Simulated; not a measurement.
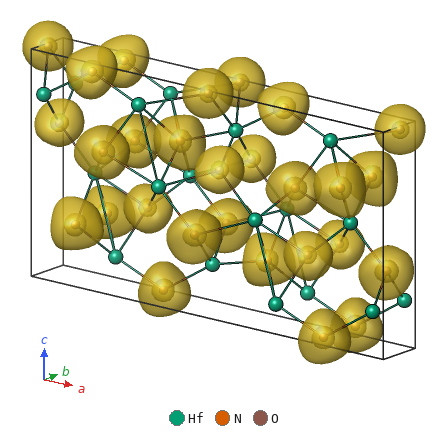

*Hf2N2O. Isosurface of the electron localisation function at 0.65 (yellow), seen slightly off an axis. Core shells and regions of very low density are left out. Sticks mark near contacts.*

Space group Cm; a structure from a database of computed crystals, not necessarily the ambient phase; computed pressure about −5 GPa in this cell.

All numbers below come from DFT PBEsol, scalar-relativistic, plane waves, PAW.

In a PAW calculation such maps are meaningful between the atoms, not at the nuclei.

**What do the ELF domains correspond to?**

At this value the surface marks out twelve regions wrapped around N (the valence shell of each) and six regions wrapped around O (the valence shell of each), counted in one cell of 30 atoms. Any copies at cell faces, edges or corners count once. Along the contacts the grid gives the following. Hf–O (2.05 Å): the ELF peaks at about 0.80 in the valence shell of O, 0.6 Å from its nucleus, and drops to about 0.20 between the two atoms (no localised pair shows between them). Hf–N (2.06 Å): the ELF peaks at about 0.80 in the valence shell of N, 0.6 Å from its nucleus, and drops to about 0.25 between the two atoms (no localised pair shows between them).

Cost: the PBEsol single point behind this (15 atoms in its input) needed 88 s (wall time) on 4 threads of Arm Neoverse V1, with a peak memory of 1.5 GiB. Command: `dft run input.yaml --threads 4 --pin off --max-ram 7168MiB --backend cpu --events-out ev --progress --plain --runs-dir out`. The host was shared, so the time is rough. The program was a development build.
